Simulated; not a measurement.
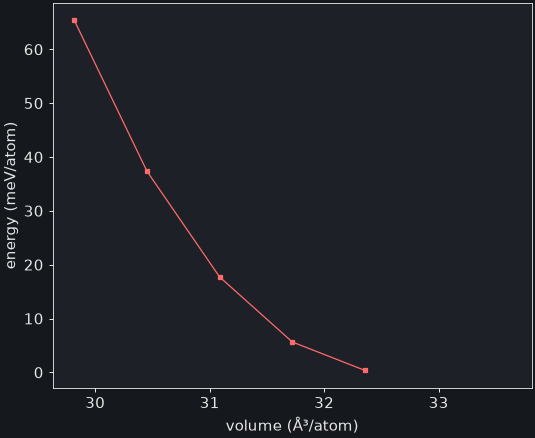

The picture above shows the energy against volume for MoS₂, space group P-3m1 (No. 164).

Starting cell:
```yaml
crystal:
  lattice:
    - [3.18454, 0.00000, 0.00000]
    - [-1.59227, 2.75789, 0.00000]
    - [0.00000, 0.00000, 21.67053]
  atoms:
    - { symbol: Mo, position: [0.33333, 0.66667, 0.85116] }
    - { symbol: Mo, position: [0.66667, 0.33333, 0.14884] }
    - { symbol: S, position: [0.66667, 0.33333, 0.77963] }
    - { symbol: S, position: [0.33333, 0.66667, 0.07725] }
    - { symbol: S, position: [0.66667, 0.33333, 0.92275] }
    - { symbol: S, position: [0.33333, 0.66667, 0.22037] }
```

How it was computed, with an electronic-structure code: plane-wave DFT, no spin polarisation; energies at scaled volumes of the given cell, shape and fractions fixed, counted from the fit's minimum, third-order Birch-Murnaghan fit. Level: RPBE.

k mesh 10×10×2; occupations Fermi–Dirac; smearing width 0.05 eV; potentials built-in PAW; wave cutoff 420 eV; density cutoff 1680 eV.

The points at volume 32.99 Å³/atom and 33.62 Å³/atom are left out of the plot. What values does the calculation give there?

| volume (Å³/atom) | energy (meV/atom) |
| --- | --- |
| 32.99 | 1.19 |
| 33.62 | 7.49 |

Keep in mind: the functional was run on potentials made for another functional; the atomic fractions, and in a volume scan the shape, are frozen while scaling, which makes layered, chain and framework solids too stiff.

The RPBE equation of state behind this (6 atoms in its input) took 30 s of wall time on 2 threads of AMD EPYC 7B13 (Zen 3). The host was shared, so the time is rough. The program was a development build.
